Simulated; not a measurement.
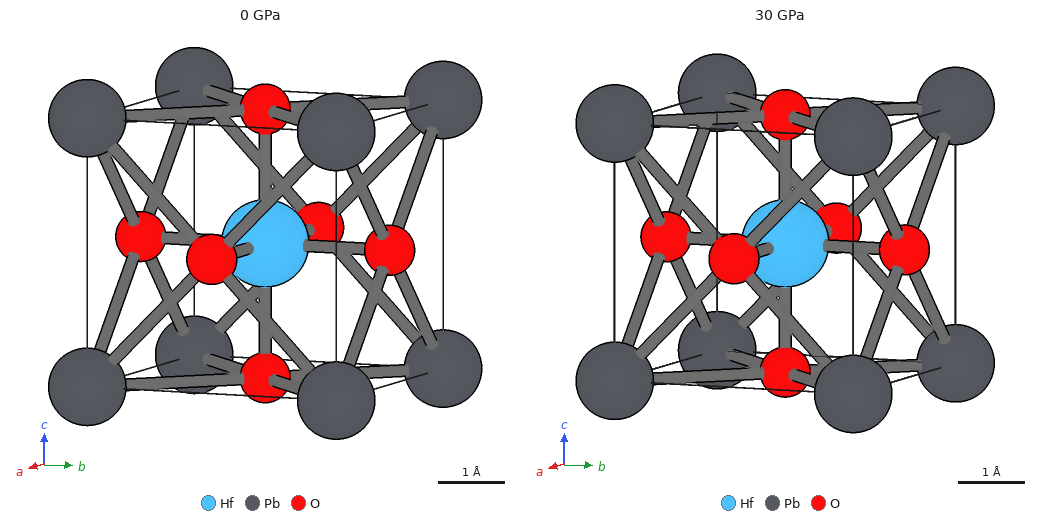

HfPbO₃, cubic perovskite, space group Pm-3m (No. 221), relaxed (cell and atoms) under a series of hydrostatic pressures; the conventional cell is drawn at the lowest and the highest, to one scale (sticks follow a distance rule). The start was a structure listed in the Materials Project. It needn't be the stable form of this composition.

Alike in all runs: unnamed code; functional PBEsol; potentials built-in PAW; cutoff 420 eV; k mesh 7 × 7 × 7 on the run's cell of 5 atoms; occupations fermi-dirac, width 0.05 eV; no spin polarisation; no spin-orbit coupling.

| pressure (GPa) | volume (Å³/atom) | a (Å) |
| --- | --- | --- |
| 0.0 | 13.975 | 4.119 |
| 2.0 | 13.821 | 4.104 |
| 5.0 | ? | ? |
| 10.0 | 13.283 | 4.050 |
| 20.0 | 12.738 | 3.993 |
| 30.0 | 12.289 | 3.946 |

Q: Fit a third-order Birch-Murnaghan equation to the rows given and use it to fill in the volume that is left out.

A: The fit gives V0 = 13.97 Å³/atom, B0 = 176 GPa and B0′ = 4.3, which puts the volume at 5.0 GPa at 13.61 Å³/atom. The run gave volume 13.606 Å³/atom; a 4.082 Å.

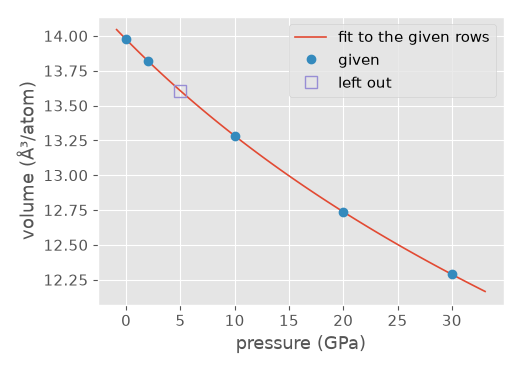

Volume against pressure, with the fit. The structure was kept in its own symmetry, so a change to another phase within this range wouldn't be seen. The gaps aren't listed, since this mesh can miss the band edges.

Caveat: the plane-wave basis is chosen anew once the cell has moved, so the energies of steps on either side of that aren't comparable; the pressure holds a Pulay correction of +0.6 GPa for the finite cutoff; spin-orbit coupling is left out, which matters for Hf and Pb, in volumes and forces too.

Timing: 6 timed runs behind this (PBEsol cell relaxation; inputs of 5 atoms) took 12 to 15 s of wall time each (median 13 s), on 2 threads of Arm Neoverse V2. Launch command: `dft run input.yaml --threads 2 --pin off --max-ram 5632MiB --backend cpu --events-out ev --progress --plain --runs-dir out`. The hosts were shared, so the times are rough. The program was a development build.
